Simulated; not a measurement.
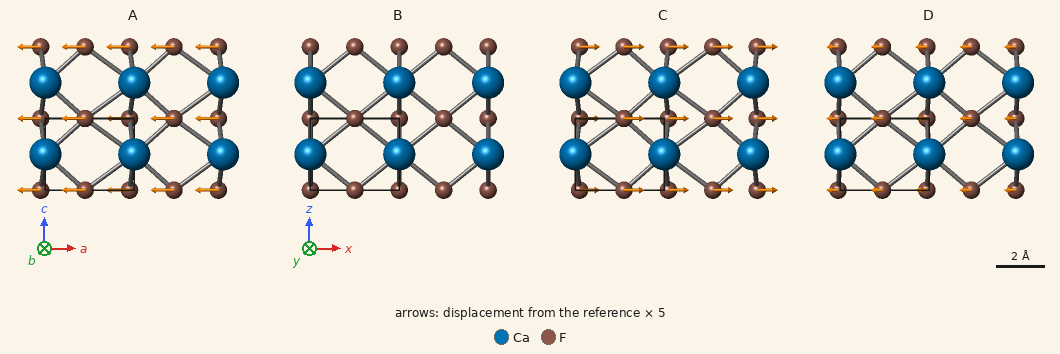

Crystalline CaF₂ (P4/mmm): the whole F sublattice is shifted rigidly, along Cartesian [1 0 0], all else fixed. A ball-and-stick model of the cell of the calculation, repeated 2 × 2 × 2 with one cell outlined, seen along the b axis. Orange arrows: displacements from the reference.

Level of theory: DFT r2SCAN, scalar-relativistic, plane waves, PAW. Set-up: plane-wave cutoff 500 eV; k-point mesh 6 × 6 × 8; occupations gaussian; smearing width 0.05 eV; no spin polarisation. Energies (free energies at the smearing named) are counted from the cell as listed in its source, which wasn't relaxed.

> Order these geometries by energy, lowest first.

Lowest first: B (the displacement 0.00 Å, 0.0 meV/cell), D (the displacement −0.10 Å, 13.3 meV/cell), C (the displacement 0.175 Å, 42.4 meV/cell), A (the displacement −0.20 Å, 56.4 meV/cell). Over the whole scan: the lowest computed point lies at the displacement 0.00 Å (0.0 meV/cell). At the ends of the scan the energy is 56.4 meV/cell (−0.20 Å) and 56.4 meV/cell (0.20 Å). A fit over the points gives a curvature at zero of about 2.6 eV/Å² per cell. The well is symmetric. At the highest point the shortest interatomic distance is 2.26 Å, against 2.41 Å in the reference. The distortion takes the space group from P4/mmm to Pmm2.

Run times: 9 of the runs behind this (r2SCAN single point; inputs of 3 atoms) needed 4.4 to 24 s of wall time each (median 19 s), on one thread of Arm Neoverse V2 or Intel Xeon at 2.5 GHz (Skylake/Cascade Lake). Launch command: `dft run input.yaml --threads 1 --pin off --max-ram 2560MiB --backend cpu --events-out ev --progress --plain --runs-dir out`. The hosts were shared, and the program was a development build.
